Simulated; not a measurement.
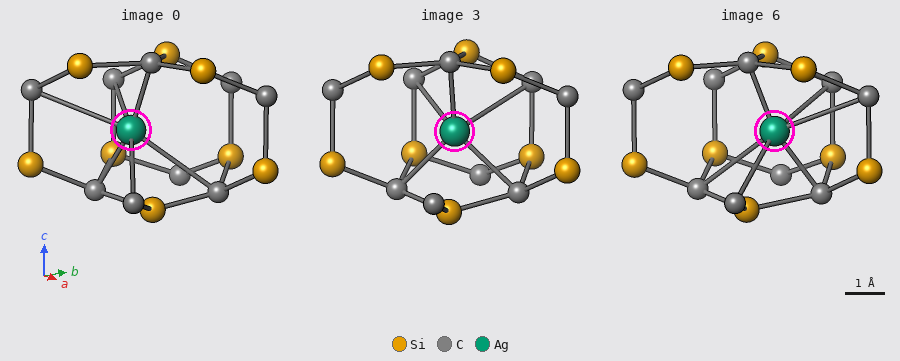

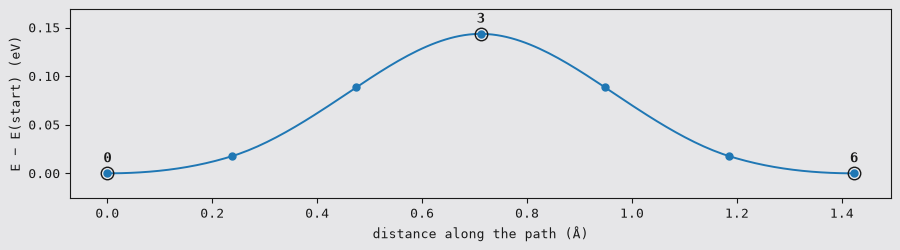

NEB run on a defect cell of composition Si₁₆AgC₁₆ (cell charge +1) (33 atoms in the cell). Images are numbered from 0 (start) to 6 (end). The picture is a ball-and-stick view of the atoms within 3.6 Å of the middle of the path, seen slightly off an axis. The moving atom is ringed, with any periodic copies. Bonds to atoms that aren't drawn are left out.

These are results of DFT PBE, scalar-relativistic, plane waves, PAW, not measurements. Run with plane-wave cutoff 420 eV; k-point mesh 2 × 2 × 2; Gaussian smearing 0.02 eV; 5 movable images; climbing image.

### Describe the mechanism and the energy profile.

The barrier is about 0.144 eV in both directions, with image 3 at the top; the ends have the same energy. The Ag atom travels furthest, 1.15 Å from end to end, along [1 1 0], on a path that bends up to 0.23 Å away from the straight line. At the highest image its nearest neighbour (C) is 1.94 Å away, against 1.94 Å at the start, and the surrounding atoms stand up to 0.10 Å off the mean of their end positions. The band converged in 7 iterations. The largest component of the band force went from 3 to 0.035 eV/Å. The climbing image converged on the top of the path. Its curvatures weren't checked.

Limits of the set-up: the periodic images lie only 6.2 Å apart, so the values are limited by the cell's size; the cell is charged, on a uniform background, and energies carry no finite-size correction.

The run took 67 s on 4 threads of AMD EPYC 9R45 96-Core Processor (Zen 5), on a shared host, peak memory 2.3 GiB.
